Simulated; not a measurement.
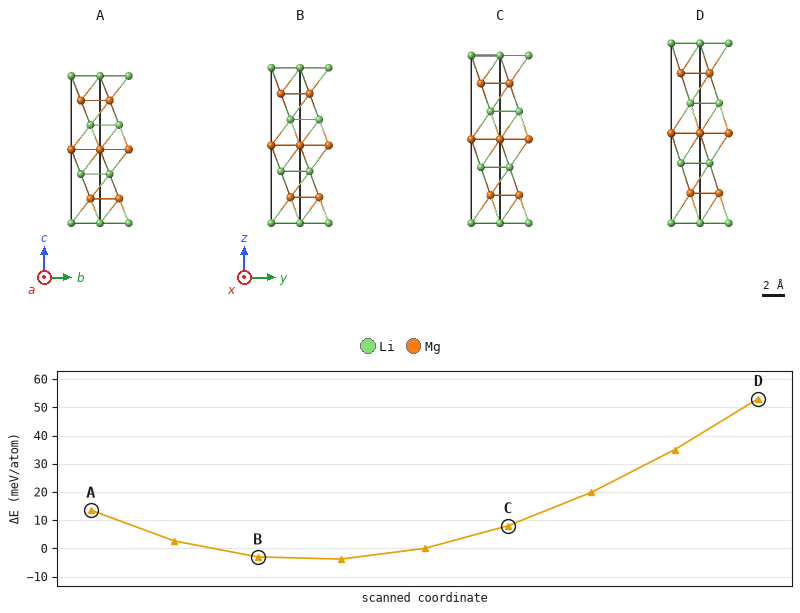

Frames of a one-coordinate scan of a crystal of LiMg (R-3m). x, y and z are the Cartesian axes of the input. The picture is a ball-and-stick view of the conventional cell (3 times the calculation's cell), repeated 2 × 2 × 1 with one cell outlined, seen along the a axis. Lengths and directions refer to the drawn axes.

The calculation used an electronic-structure code, DFT LDA, scalar-relativistic, plane waves, PAW. Set-up: plane-wave cutoff 420 eV; k-point mesh 18 × 18 × 18; occupations gaussian; smearing width 0.15 eV; no spin polarisation. Energies (free energies at the smearing named) are counted from the cell as listed in its source, which wasn't relaxed.

What is being scanned?

Answer. The cell is strained along z alone, with the atoms kept at their fractional coordinates. In the frames the strain is −0.10 (A), −0.05 (B), 0.025 (C), 0.10 (D). Of the computed points the lowest is at the strain −0.025, −3.8 meV/atom. The end points stand at 13.6 meV/atom (−0.10) and 53.1 meV/atom (0.10). The unrelaxed reference is under a pressure of −1.4 GPa, which tilts the curve. The distortion keeps the space group R-3m. At the strain −0.10 the cell of the drawing goes c 15.243 → 13.719 Å.

Timing: 9 of the runs behind this (LDA single point; inputs of 2 atoms) needed 3.8 to 4.7 s of wall time each (median 4.3 s), on one thread (processor not recorded). The program was a development build.
